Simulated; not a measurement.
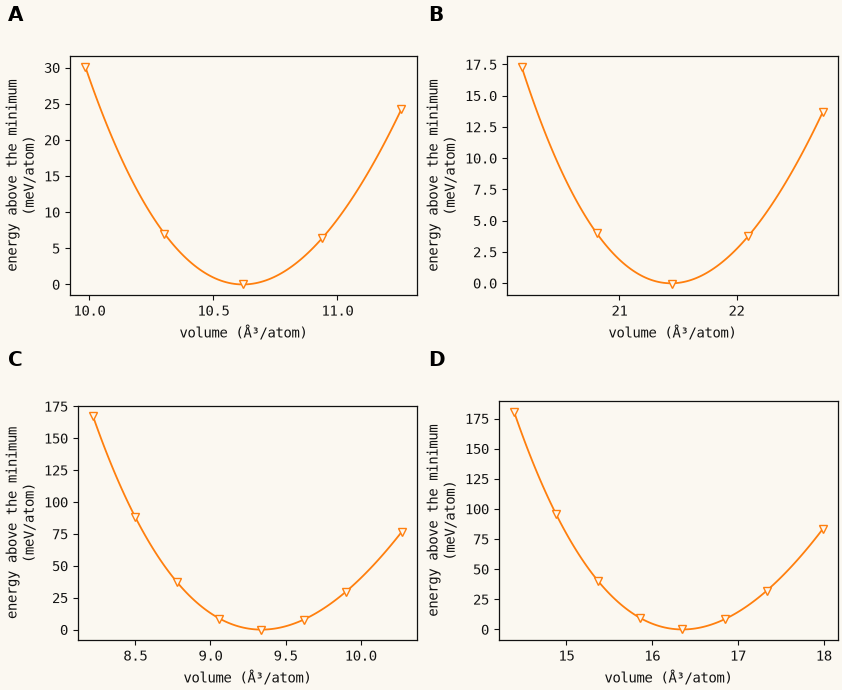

Each panel shows the energy above the minimum against volume for one of these solids: Bi₂S₂O, P4/nmm (No. 129); Cr₂N, P-31m (No. 162); SiNi₂, P6_3/mmc (No. 194); YSi₂Ir₂, P4/nmm (No. 129).

Method: third-order Birch-Murnaghan fit to density functional energies at scaled volumes of the given relaxed cell, shape and atoms relaxed at each volume; energies count from the fitted minimum; plane waves with PAW datasets, Γ-centred k mesh. Level: PBEsol, no spin polarisation.

> Match the panels to the solids.

A is SiNi₂ (energy above the minimum from 0.0 meV/atom to 30.1 meV/atom, V0 10.62 Å³/atom, B0 226 GPa); B is Bi₂S₂O (energy above the minimum from −0.1 meV/atom to 17.3 meV/atom, V0 21.44 Å³/atom, B0 63.8 GPa); C is Cr₂N (energy above the minimum from 0.0 meV/atom to 167.1 meV/atom, V0 9.339 Å³/atom, B0 314 GPa); D is YSi₂Ir₂ (energy above the minimum from 0.0 meV/atom to 180.4 meV/atom, V0 16.35 Å³/atom, B0 194 GPa).

For Cr₂N, limits of the calculation: no spin polarisation, a magnetic state may lie lower.

For SiNi₂, limits of the calculation: no spin polarisation, a magnetic state may lie lower.

Timing: 26 of the runs behind this (inputs of 6 to 10 atoms) took 21 s to 3.4 min of wall time each (median 93 s), on 1 to 2 threads of various AMD EPYC, Arm Neoverse and Intel Xeon processors. The hosts were shared, and the program was a development build.
